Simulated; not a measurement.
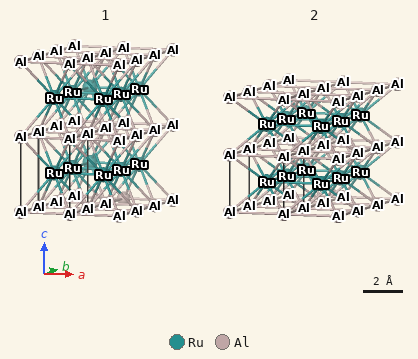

Two geometries of a crystal of AlRu (a generated structure, set up in P4/mmm), drawn at one scale. One is the start of a relaxation, the other its converged end. A ball-and-stick model of the cell of the calculation, repeated 2 × 3 × 2 with one cell outlined, seen slightly off an axis.

Computed with DFT PBE, scalar-relativistic, plane waves, PAW. (plane-wave cutoff 420 eV; k-point mesh 16 × 16 × 10; occupations gaussian; smearing width 0.1 eV; no spin polarisation; cell and atoms relaxed; force threshold 0.01 eV/Å; at most 60 steps)

Q: Which geometry has the lower energy?

A: Structure 2 is the relaxed one. Case: Ti → Ru on all its sites, cell and atoms relaxed. After 8 accepted moves (10 points after the start) the energy has fallen by 371 meV per atom. All forces vanish by symmetry, so only the cell relaxes. The pressure goes from −6.28 to −0.03 GPa. At 2 points the geometry stayed and the basis and grid were re-selected for the new cell (energy shift of 2.3 meV per atom at most each time). No atom moves by more than 0.005 Å relative to the cell. Cell: a = b 2.726 → 3.005 Å (+10.2 %), c 3.940 → 3.002 Å (−23.8 %). Volume −7.4 %. Some distances before and after: Al–Al 2.726 → 3.005 Å, Ru–Ru 2.726 → 3.005 Å, Al–Ru 2.756 → 2.602 Å. The space group (tolerance 0.01 Å) goes from P4/mmm (No. 123) to Pm-3m (No. 221).

Time and hardware: the PBE cell relaxation behind this (2 atoms in its input) took 53 s on one thread of Intel Xeon Platinum 8488C (Sapphire Rapids), with a peak memory of 0.4 GiB. The command was `dft run input.yaml --threads 1 --pin off --max-ram 2560MiB --backend cpu --events-out ev --progress --plain --runs-dir out`. The host was shared, so the time is rough. The program was a development build.
